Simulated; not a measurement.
## Single-point calculation, with input and output: C

The run: single-point calculation of C (P6/mmm, 10 atoms in the cell). Method and program: DFT LDA, scalar-relativistic, plane waves, PAW, no spin polarisation.

The structure derives from an entry of the Crystallography Open Database. Figures and captions count atoms from 1; the log counts them from 0 in places.

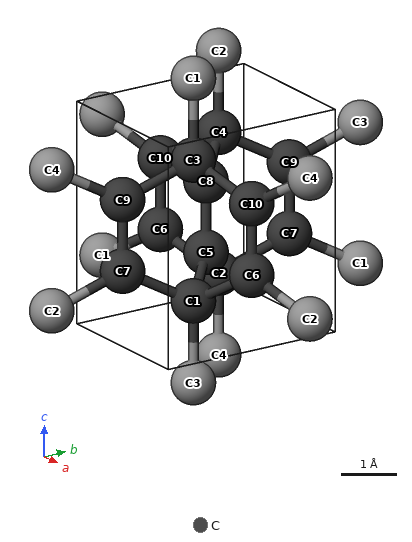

The structure (ball-and-stick view of the cell of the calculation, seen slightly off an axis; neighbours outside the cell are drawn fainter; atoms are numbered from 1 in the order of the input). An atom can appear more than once, as a periodic image.

**Key numbers**

| quantity | value |
| --- | --- |
| outcome | converged |
| space group (tolerance 0.01 Å) | P6/mmm (191) |
| electrons treated | 40 |
| free energy | −2424.6136 eV |
| Fermi energy | 8.224 eV |
| gap on the k-point mesh | none (metallic) |
| pressure | −0.01 GPa |
| largest force (length of the vector) | 0.009 eV/Å |
| hardware | 2 threads of Arm Neoverse V2, 24 GiB of memory available, shared host |
| wall time | 10 s (CPU time 20 s) |
| peak memory | 0.46 GiB |

**The input**
```yaml
crystal:
  lattice:
    - [4.7749561444, 0.0, 0.0]
    - [-2.3874780722, 4.135233323, 0.0]
    - [0.0, 0.0, 4.1319840921]
  atoms:
    - { symbol: C, position: [0.6666666667, 0.3333333333, 0.1834601087] }
    - { symbol: C, position: [0.3333333333, 0.6666666667, 0.1834601087] }
    - { symbol: C, position: [0.6666666667, 0.3333333333, 0.8165398913] }
    - { symbol: C, position: [0.3333333333, 0.6666666667, 0.8165398913] }
    - { symbol: C, position: [0.5, 0.5, 0.3395339677] }
    - { symbol: C, position: [0.0, 0.5, 0.3395339677] }
    - { symbol: C, position: [0.5, 0.0, 0.3395339677] }
    - { symbol: C, position: [0.5, 0.5, 0.6604660323] }
    - { symbol: C, position: [0.5, 0.0, 0.6604660323] }
    - { symbol: C, position: [0.0, 0.5, 0.6604660323] }
basis:
  ecutwfc: 420
kpoints:
  mp_grid: { grid: [12, 12, 10] }
hamiltonian:
  xc: lda
scf:
  occupations: { method: gaussian, width: 0.15 }
output:
  forces: true
  stress: true
  eigenvalues: true
  write_density: true
  write_potential: true
  elf: true
  volumetric_format: npy
```

Run as:
```bash
dft run input.yaml --threads 2 --pin off --max-ram 5120MiB --backend cpu --events-out ev --progress --plain --runs-dir out
```

**The program's output**
```
Engine: dft, aarch64-unknown-linux-gnu
Pseudopotentials: kind: paw
Pseudopotential: C, paw, valence charge 4, recommended cutoff 420 eV (normal), C.paw
Functional definition: SPW92
  exchange = slater_x
  correlation = pw_c
Crystal: 10 atoms, lattice volume = 81.588 Å³
Basis set: ecut = 420 eV, 1579 PW (Γ)
Bands: 30, of which v1, the nominal top of the filled ones, is band 20 counted from 1 (19 counted from 0)
Symmetry: 24 space group operations
Space group: P6/mmm (ITA 191), of the structure as read, at distance tolerance 4.3e-5 Å
k-points: 114 of 1440
Non-local potential: C, projectors of the file, l = 0: 2, l = 1: 2, l = 2: 1
PAW form: soft (Blöchl's): semilocal exchange-correlation on the pseudo side does not see the compensation charge
PAW frozen core: C, regenerated for the run's functional, and the local potential with it (the file was generated under x = pbe(κ = 0.804, μ = 0.2195149727645171), c = pbe(β = 0.06672455060314922))
PAW one-centre angular grid: C, 110 points (default); XC on 64 Gauss nodes
Initial density: superposition of atomic densities (neutral atoms: chi_scale 0, normalization atom), corrected by the library's trained network
Initial wavefunctions: pseudopotential atomic-orbital guess
Functional: x = slater, c = lda
SCF iter   1: F=—  HF=-2424.725615 eV  |F-HF|=—  |Δ(HF+E_count)|=         —  Δρ=1.94e-2  dr2=3.56e-1  ethr=1.77e-3  ⟨swp⟩=6.1  Hψ=16450  notcnv=0  defer=39
preconditioner: auto → Kerker (q_TF=auto, 2.423 Å⁻¹)  [metal: Δε(μ)=0.028 eV  Ē_g=15.043 eV  σ=0.150 eV  W_gap=0.11  n_scr=20 (ndim 8)  ℏωp=26.0 eV  f_vac=0.104  D(μ)=0.64/eV (n_scr^D=0)]
SCF iter   2: F=—  HF=-2424.644060 eV  |F-HF|=—  |Δ(HF+E_count)|=   8.16e-2  Δρ=1.03e-2  dr2=1.01e-1  ethr=8.89e-4  ⟨swp⟩=1.0  Hψ=4336  notcnv=0  defer=59
SCF iter   3: F=—  HF=-2424.613483 eV  |F-HF|=—  |Δ(HF+E_count)|=   3.06e-2  Δρ=1.86e-3  dr2=6.68e-3  ethr=2.53e-4  ⟨swp⟩=2.2  Hψ=4440  notcnv=0  defer=59
SCF iter   4: F=—  HF=-2424.613001 eV  |F-HF|=—  |Δ(HF+E_count)|=   4.82e-4  Δρ=9.10e-4  dr2=1.58e-3  ethr=1.67e-5  ⟨swp⟩=2.6  Hψ=4840  notcnv=0  defer=59
SCF iter   5: F=—  HF=-2424.613471 eV  |F-HF|=—  |Δ(HF+E_count)|=   4.69e-4  Δρ=2.92e-4  dr2=1.44e-4  ethr=3.96e-6  ⟨swp⟩=2.4  Hψ=5195  notcnv=0  defer=59
SCF iter   6: F=—  HF=-2424.613588 eV  |F-HF|=—  |Δ(HF+E_count)|=   1.17e-4  Δρ=6.92e-5  dr2=5.72e-6  ethr=3.61e-7  ⟨swp⟩=2.4  Hψ=5072  notcnv=0  defer=59
SCF iter   7: F=—  HF=-2424.613591 eV  |F-HF|=—  |Δ(HF+E_count)|=   2.84e-6  Δρ=1.86e-5  dr2=7.33e-7  ethr=1.43e-8  ⟨swp⟩=2.4  Hψ=4986  notcnv=0  defer=216
SCF iter   8: F=—  HF=-2424.613591 eV  |F-HF|=—  |Δ(HF+E_count)|=   4.15e-8  Δρ=7.48e-6  dr2=1.05e-7  ethr=2.50e-10  ⟨swp⟩=15.4  Hψ=26516  notcnv=0
SCF iter   9: F=-2424.613591 eV  HF=-2424.613591 eV  |F-HF|=7.54e-9  |Δ(HF+E_count)|=   6.82e-8  Δρ=1.95e-6  dr2=4.57e-9  ethr=2.50e-10  ⟨swp⟩=8.0  Hψ=18889  notcnv=0
SCF 1 converged in 9 iterations: F = -2424.613591 eV  dr2 = 4.57e-9
  greatest PAW one-centre occupation: 0.667 electrons in one spin orbital (limit 2), on the C atom at site 9 (counted from 0), in its partial waves of l = 0
```

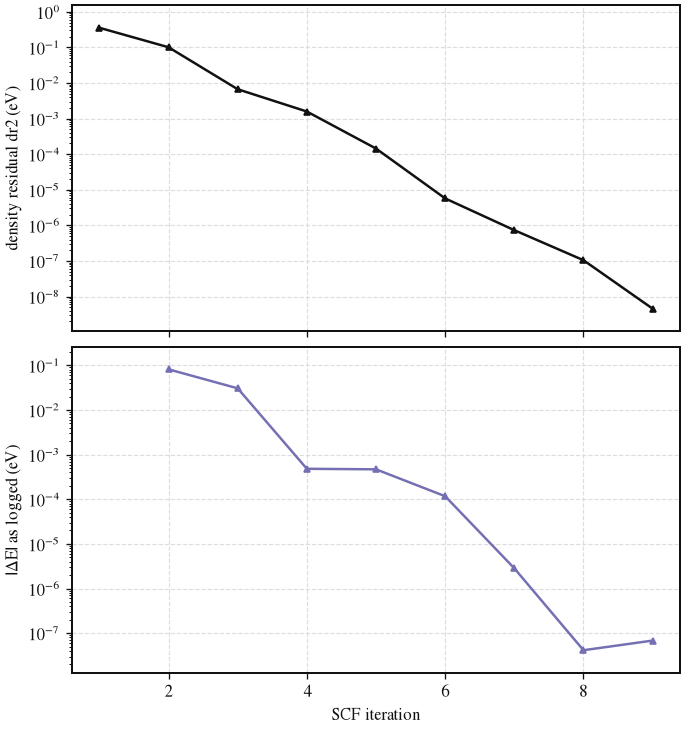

Convergence of the self-consistent field: density residual dr2 and size of the energy change against the SCF iteration. The residual falls at every step.

```
SCF converged after 9 iterations
Free energy (F): -2424.613591 eV
Harris-Foulkes:  -2424.613591 eV  (|F-HF|=7.54e-9)
Internal energy: -2424.603386 eV  (E = F + TS)
E sigma→0 (E₀):  -2424.608489 eV
Entropy (-TS):   -0.010204 eV (-1.020 meV/atom)
Fermi energy:    8.223900 eV
--- Per-component energies (eV) ---
  E_band       = -44.948272
  E_kinetic    = 917.647592
  E_local      = -1638.736076  (includes V_loc(G=0)·N_el)
  E_nonlocal   = 282.343778
  E_hartree    = 532.308844
  E_xc         = -478.120461
  E_vxc        = -594.674196  (∫ρ·V_xc dr)
  E_paw        = -918.409534  (= ΣΔE_a)
  E_vpaw       = -76.146100  (= ΣTr[D̂ρ^β])
  E_aug_tail   = 0.000113  (compensation charges beyond the density's cutoff)
  E_ewald      = -1122.265969
  E_core_change = 0.628325  (= ΣΔE_core)
  E_smearing   = -0.010204  (= −TS)
  E_closure    = 0.000000  (closes the sum)
  Σ components = -2424.613591   (vs F -2424.613591, Δ=0.00e0)
--- Forces (eV/Å), atoms counted from 1 ---
  atom   1  C      0.00000000     0.00000000     0.00082950
  atom   2  C      0.00000000     0.00000000     0.00082950
  atom   3  C      0.00000000    -0.00000000    -0.00082950
  atom   4  C      0.00000000     0.00000000    -0.00082950
  atom   5  C     -0.00000000     0.00000000    -0.00939228
  atom   6  C      0.00000000     0.00000000    -0.00939228
  atom   7  C      0.00000000     0.00000000    -0.00939228
  atom   8  C      0.00000000    -0.00000000     0.00939228
  atom   9  C     -0.00000000    -0.00000000     0.00939228
  atom  10  C     -0.00000000    -0.00000000     0.00939228
  max |Σ_I F_I| component: 1.42e-16 eV/Å
--- Stress (GPa, compression-positive) ---
       -0.010706      -0.000000      -0.000000
       -0.000000      -0.010706       0.000000
       -0.000000       0.000000      -0.001626
  P = ⅓ Tr σ = -0.0077 GPa (-0.077 kbar)
--- Band table (eV; the first three rows and the last of 114) ---
  k-point 0: bands = ["-12.5402", "-8.4824", "-6.6634", "-6.6634", "-6.4183", "-5.5615", "-3.2039", "-1.3382", "-1.0981", "-1.0981", "-0.6404", "-0.6404", "0.0750", "0.0750", "3.7604", "3.7604", "5.3693", "5.7466", "5.7466", "8.3070", "9.6096", "11.8227", "11.8227", "12.6023", "12.6023", "14.5969", "14.8628", "16.4595", "16.5737", "16.5737"]
  k-point 1: bands = ["-12.4804", "-8.4180", "-7.2130", "-6.6218", "-6.6218", "-4.6681", "-3.6914", "-1.2294", "-1.2294", "-1.0329", "-1.0329", "-0.8151", "0.6864", "0.6864", "3.5372", "3.5372", "5.1394", "5.8133", "5.8133", "8.3219", "9.6776", "11.6899", "11.6899", "12.9480", "12.9480", "14.5501", "14.5861", "16.4645", "16.5650", "16.5650"]
  k-point 2: bands = ["-12.3041", "-8.2253", "-8.2110", "-6.5042", "-6.5042", "-4.5482", "-3.3752", "-1.9997", "-1.9997", "-0.8400", "-0.8400", "0.1249", "1.5116", "1.5116", "2.9891", "2.9891", "4.4845", "5.9603", "5.9603", "8.3610", "9.8825", "11.3855", "11.3855", "13.8637", "13.8637", "13.9142", "14.4262", "16.4377", "16.5122", "16.5122"]
  k-point 113: bands = ["-10.1816", "-10.1816", "-8.8968", "-8.8968", "-6.4230", "-3.7379", "-2.0194", "-2.0194", "-0.4357", "-0.4357", "1.7435", "1.7435", "1.7554", "1.7554", "1.9265", "2.1704", "2.7190", "4.4971", "6.2497", "6.2497", "7.8799", "10.9493", "10.9493", "14.9517", "14.9517", "15.9499", "16.5828", "16.6457", "16.7156", "16.7156"]
```

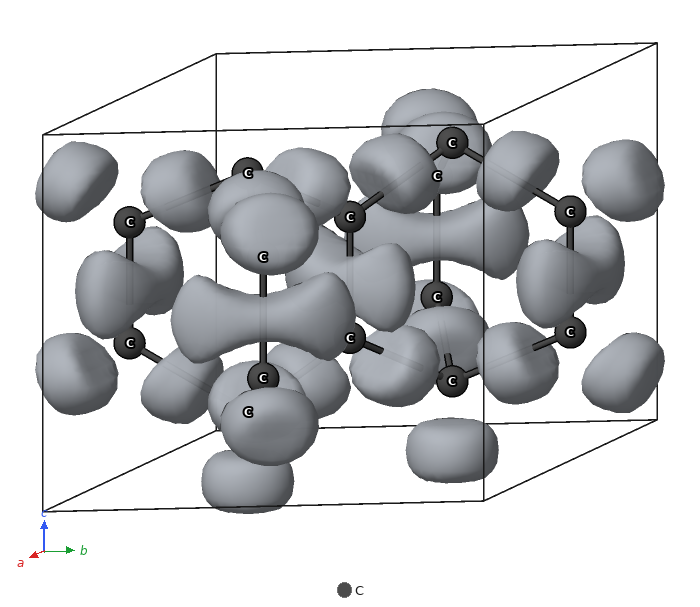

Isosurface of the electron localisation function at 0.75 (grey), seen slightly off an axis. Core shells and regions of very low density are left out. Sticks mark near contacts. The outline is the cell set on symmetry axes. Along the contacts the grid gives the following. C–C (1.33 Å): the ELF peaks at about 0.90 between the atoms (inside overlapping PAW spheres, so only a guide); a double or triple bond. The plotted fields are those of the smooth pseudo-waves, so they aren't physical inside the PAW spheres.

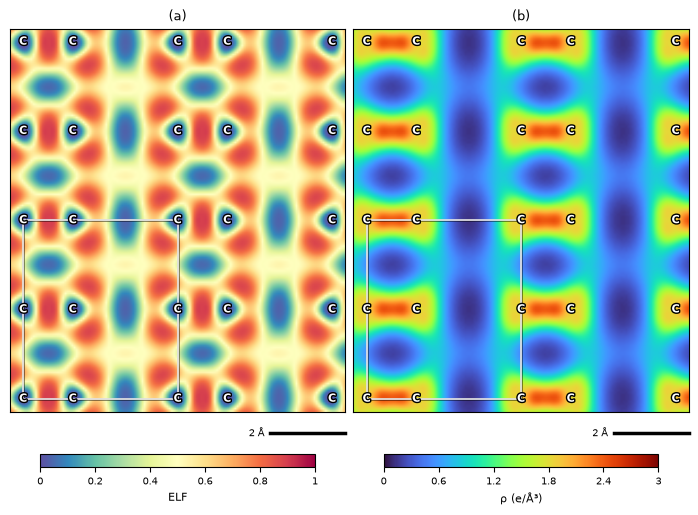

(a) ELF; (b) valence electron density on the (11̄0) plane of the conventional cell. The section cuts through C sites. C–C (1.33 Å): ρ at the midpoint is about 2.4 e/Å³, a local maximum along the line; the ELF peaks at about 0.90 between the atoms (inside overlapping PAW spheres, so only a guide); a multiple bond by its length, whose ELF region spreads away from the axis. Away from the nuclei the density in this plane falls to 0.14 e/Å³ at its lowest.
